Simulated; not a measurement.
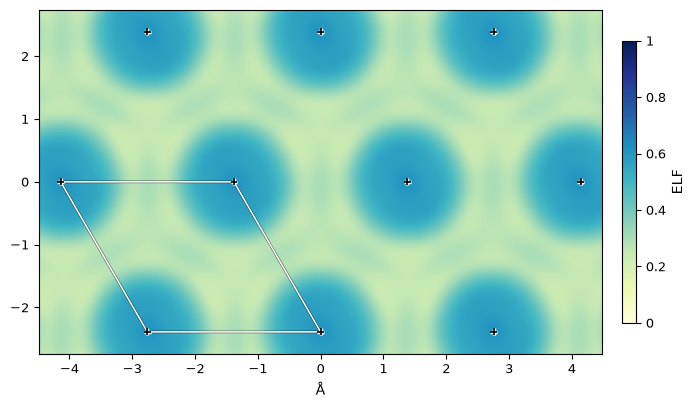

The ELF on a plane through atoms (crosses mark nuclei in the plane).

Method: DFT PBE, scalar-relativistic, plane waves, PAW.

Candidates:
A. Pt, a = 2.76 Å, b = 2.76 Å, c = 9.56 Å, α = 90.00°, β = 90.00°, γ = 120.00°. Space group P2₁/m; a cell that goes back to a database of computed crystals (as listed there, or changed since), not necessarily the ambient phase; PAW files of the earlier set (soft_1).
B. SiRu$_{4}$ (slab), a = 2.72 Å, b = 2.72 Å, c = 21.87 Å, α = 90.00°, β = 90.00°, γ = 120.00°. Not relaxed (largest force component 0.6 eV/Å); computed without spin polarisation; PAW files of the earlier set (soft_1).
C. Ge, a = 5.84 Å, b = 6.06 Å, c = 6.17 Å, α = 109.41°, β = 108.01°, γ = 107.25°. Space group P-1; a structure from a database of computed crystals, not necessarily the ambient phase; changed on purpose from its base cell (engineering shear strain xz -0.0800, engineering shear strain yz -0.0533); not relaxed (largest force 1.0 eV/Å); PAW files of the earlier set (soft_1).

Question: Which candidate gave the map?

Answer: Candidate A: Pt on the (001) plane of the calculation cell, which holds Pt. Pt–Pt (2.76 Å): the ELF is about 0.30 at the midpoint (no shared electron pair shows on this line).

Wall-clock times: PBE single point (2 runs, 4 to 8 atoms), 45 s to 2.2 min each on 4 threads; PBE relaxation (5 atoms), 4.1 min on one thread. They ran on Arm Neoverse N1. This isn't a like-for-like benchmark. The hosts were shared with other jobs. The program was a development build.
